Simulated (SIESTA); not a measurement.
# Energy of GaSb along an even scaling of the cell

System: GaSb (2 atoms in the cell).
Method: Kohn-Sham DFT of a periodic cell, PBEsol, PseudoDojo 0.4 standard, converted to PSML, no spin polarisation (SIESTA 5.4.2).

The 7 runs differ only in the geometry, by an even scaling of the cell at fixed fractional positions. The structure derives from a Materials Project entry.

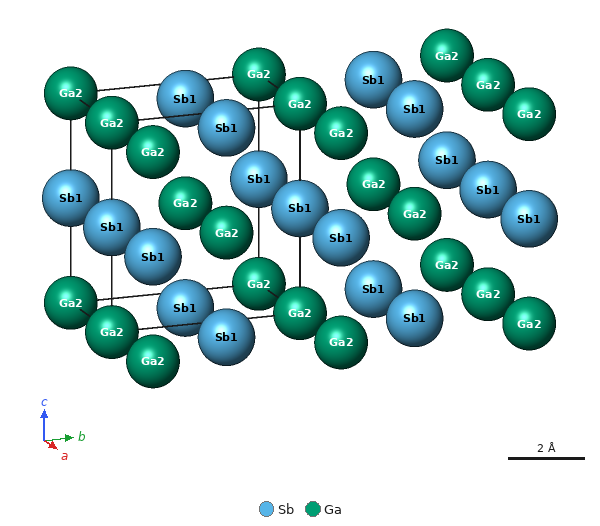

Figure 1. The structure of run 4 (spheres-only view of the cell 2 times as large as that of the calculation, set on its symmetry axes, repeated 2 × 2 × 1, seen slightly off an axis; atoms are numbered from 1 in the order of the input). An atom can appear more than once, as a periodic image.

## Input of run 4
```
SystemName                      GaSb
SystemLabel                     GaSb
NumberOfSpecies                 2
NumberOfAtoms                   2
%block ChemicalSpeciesLabel
  1  51 Sb
  2  31 Ga
%endblock ChemicalSpeciesLabel

LatticeConstant                 1.0 Ang
%block LatticeVectors
    -1.5559010000     2.6750030000     2.8933130000
     1.5559010000    -2.6750030000     2.8933130000
     1.5559010000     2.6750030000    -2.8933130000
%endblock LatticeVectors
AtomicCoordinatesFormat         Fractional
%block AtomicCoordinatesAndAtomicSpecies
     0.5000000000     0.5000000000     0.0000000000  1  Sb
     0.0000000000     0.0000000000     0.0000000000  2  Ga
%endblock AtomicCoordinatesAndAtomicSpecies

%block kgrid.MonkhorstPack
   10   0   0  0.0
    0  10   0  0.0
    0   0  10  0.0
%endblock kgrid.MonkhorstPack
XC.Functional                   GGA
XC.Authors                      PBEsol
PAO.BasisSize                   DZP
PAO.EnergyShift                 0.003 Ry
Mesh.Cutoff                     800 Ry
OccupationFunction              FD
ElectronicTemperature           0.05 eV
MaxSCFIterations                120
SCF.MustConverge                false
SCF.Mixer.Method                Pulay
SCF.Mixer.Weight                0.25
SCF.Mixer.History               8
SCF.DM.Tolerance                5.0e-05
SCF.H.Tolerance                 1.0e-03 eV
WriteForces                     true
Charge.Mulliken                 end
%block PAO.Basis
  Sb 4
  n=5 0 2
    5.972 0.000
  n=5 1 2
    7.842 0.000
  n=4 2 2
    3.490 0.000
  n=5 2 1
    7.842
  Ga 4
  n=4 0 2
    6.562 0.000
  n=4 1 2
    9.354 0.000
  n=3 2 2
    3.582 0.000
  n=4 2 1
    9.354
%endblock PAO.Basis
```

Command:
```bash
siesta < GaSb.fdf > GaSb.out 2>&1
```

Run 6 differs from it as follows:
```diff
-    -1.5559010000     2.6750030000     2.8933130000
-     1.5559010000    -2.6750030000     2.8933130000
-     1.5559010000     2.6750030000    -2.8933130000
+    -1.5763757296     2.7102044447     2.9313872741
+     1.5763757296    -2.7102044447     2.9313872741
+     1.5763757296     2.7102044447    -2.9313872741
```

## Results, with one run withheld

| run | volume per atom (Å³) | free energy per atom, from the lowest run given (meV) | pressure (GPa) |
| --- | --- | --- | --- |
| 1 | 22.639 | 1.85 | 1.29 |
| 2 | 23.121 | 0.00 | −0.02 |
| 3 | 23.602 | 1.96 | −1.26 |
| 4 | 24.084 | 7.43 | −2.33 |
| 5 | 24.566 | 15.80 | −3.20 |
| 6 | 25.048 | ? | ? |
| 7 | 25.529 | 39.89 | −4.75 |

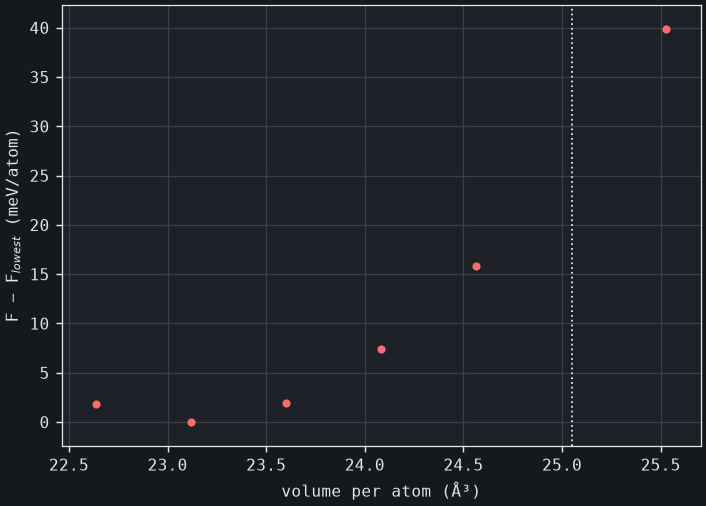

Figure 2. Free energy per atom of the runs given; the dotted line marks run 6.

Fit the runs given and predict run 6.

A cubic polynomial in V^(−2/3) (the Birch–Murnaghan form), fitted to the 6 runs given, misses them by at most 0.03 meV per atom. With x = V^(−2/3) − 0.12055 Å⁻², it reads F = 4.876 − 3553 x + 6.3105e+05 x² + 4.4678e+06 x³ (meV per atom). At run 6 it gives 26.75 meV per atom, and the run itself gives 26.67. The slope of the fit gives a pressure −dF/dV of −4.03 GPa there, and the run prints −4.01 GPa. The fit has its minimum at 23.101 Å³ per atom, where V d²F/dV² gives 62.6 GPa. Cell shape and fractional positions are held, so this is the stiffness under even scaling; the relaxed bulk modulus wasn't computed.

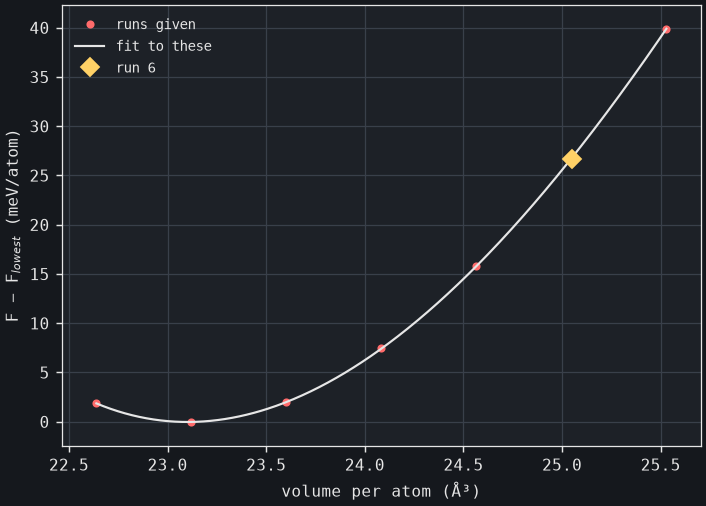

Figure 3. The fit and the withheld run.

## Some lines of the output (run 6)
```
[...]
outcell: Cell volume (Ang**3)        :     50.0951
stepf: Fermi-Dirac step function
siesta: Etot    =     -4547.127653
siesta: FreeEng =     -4547.133535
        iscf     Eharris(eV)        E_KS(eV)     FreeEng(eV)     dDmax    Ef(eV) dHmax(eV)
siesta: E_KS(eV) =            -4547.2187
siesta: E_KS - E_eggbox =     -4547.2187
siesta: Etot    =     -4547.218722
siesta: FreeEng =     -4547.224735
siesta:         Fermi =      -4.618767
siesta: Cell volume =         50.095069 Ang**3
    Orbital volume contribution        =           2.919642 eV
```

Notes: Points of doubt noted for this run: mulliken charges of long orbitals. With a small basis of atomic orbitals these values can differ much from converged plane-wave results.

Timing: 7 timed runs behind this (PBEsol single point; inputs of 2 atoms) took 1.8 to 2 min of wall time each (median 1.9 min), on one thread of AMD EPYC 9R45 (Zen 5). Launch command of the longest: `siesta GaSb.fdf > GaSb.out 2>&1`. The hosts were shared with other jobs.
